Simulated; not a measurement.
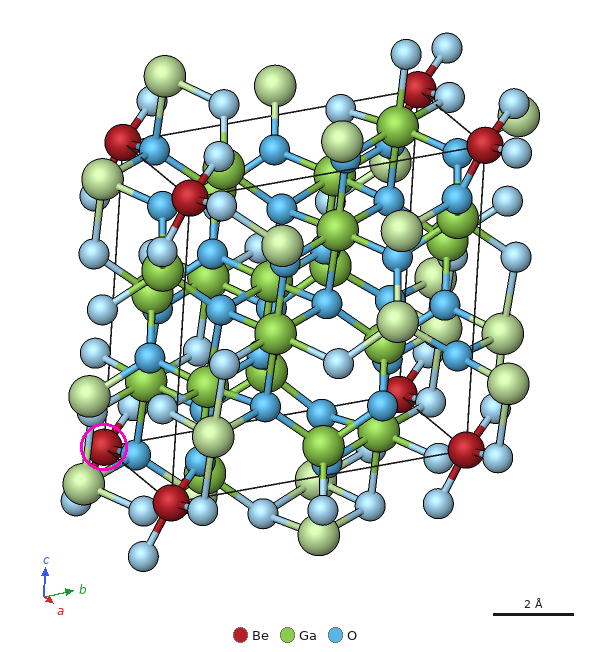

We look at a ball-and-stick model of the crystal slightly off an axis. One simulation cell is outlined, and atoms on its boundary appear in each equivalent place. Bonded neighbours in the next cells are drawn too, in fainter colours.

Cell constants: a = 7.64 Å, b = 7.76 Å, c = 8.52 Å, α = 72.52°, β = 75.43°, γ = 67.19°.

Contacts drawn as bonds: Be–O up to 2.11 Å, Ga–O up to 2.35 Å (cut-off distances).

The composition is BeGa₁₅O₂₄.

Question: What extended units do the bonds make?

Answer: The bonds build a three-dimensional framework.

Question: What is the environment of the ringed atom?

Answer: It is the only beryllium atom in the cell, bonded to three O at about 1.6 Å.

The cell started as a structure listed in the Materials Project, repeated into a supercell with a point defect put in. The atoms were relaxed in a fixed cell with the program, DFT PBE, scalar-relativistic, plane waves, PAW.

Run time: the PBE relaxation behind this (40 atoms in its input) took 6.1 min (wall time) on 8 threads of Arm Neoverse V2, with a peak memory of 3.5 GiB. The host was shared, so the time is rough. The program was a development build.
